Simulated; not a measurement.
System: Te2Mo.

Input file:

```
crystal:
  lattice:
    - [3.6174889149, 0.0, 0.0]
    - [-1.8087444575, 3.1328372982, 0.0]
    - [0.0, 0.0, 7.0908358394]
  atoms:
    - { symbol: Te, position: [0.307729546, 0.615459092, 0.7614144829] }
    - { symbol: Te, position: [0.3589371207, 0.7178742414, 0.2385855171] }
    - { symbol: Mo, position: [0.0, 0.0, 0.0] }
basis:
  ecutwfc: 420
kpoints:
  mp_grid: { grid: [9, 9, 4] }
hamiltonian:
  xc: pbe
  dispersion: d3bj
scf:
  occupations: { method: gaussian, width: 0.05 }
output:
  forces: true
  stress: true
  eigenvalues: true
  write_density: true
  write_potential: true
  elf: true
  volumetric_format: npy
```

Launched as:

```sh
dft run input.yaml --threads 1 --pin off --max-ram 2048MiB --backend cpu --events-out ev --progress --plain --runs-dir out
```

Below, planes, directions and counts refer to the conventional cell (a = 6.27 Å, b = 3.62 Å, c = 7.09 Å, α = 90.00°, β = 90.00°, γ = 90.00°).

Space group Cm; a structure from a database of computed crystals, not necessarily the ambient phase; changed on purpose from its base cell (mode 5 frozen in at -0.155 Å, strain +e along z and -e/2 along x and y -0.0700); not relaxed (largest force 1.9 eV/Å); computed pressure about 3 GPa in this cell; computed without spin polarisation.

Theory: DFT PBE+D3(BJ), scalar-relativistic, plane waves, PAW.

Predict the valence pseudo-density and electron localisation function between the atoms.

Te–Mo (2.57 Å): ρ at the midpoint is about 0.59 e/Å³; the ELF is about 0.55 at the midpoint.
Te–Mo (2.81 Å): ρ is about 0.39 e/Å³ halfway; the ELF peaks at about 0.65 in the valence shell of Te, 1.3 Å from its nucleus, and is about 0.55 at the midpoint.

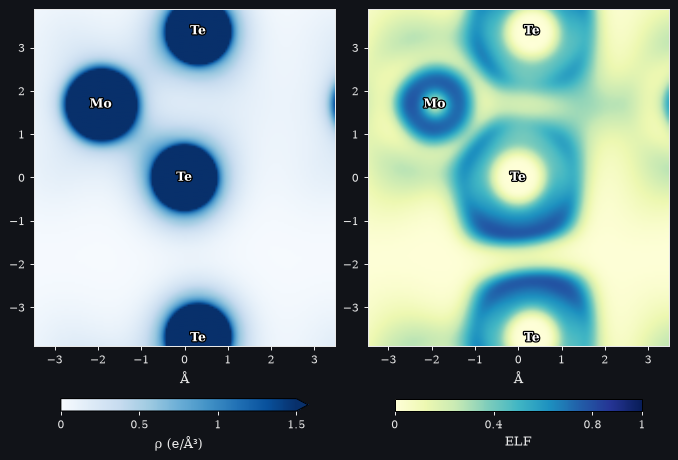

Computed valence pseudo-density and electron localisation function on the (010) plane of the conventional cell, in this order. 

Core electrons are frozen (PAW), and the valence fields are smoothed inside the atomic spheres.

Time and hardware: the PBE+D3(BJ) single point behind this (3 atoms in its input) took 27 s on one thread of Arm Neoverse V1, with a peak memory of 0.41 GiB. The host was shared with other jobs. The program was a development build.
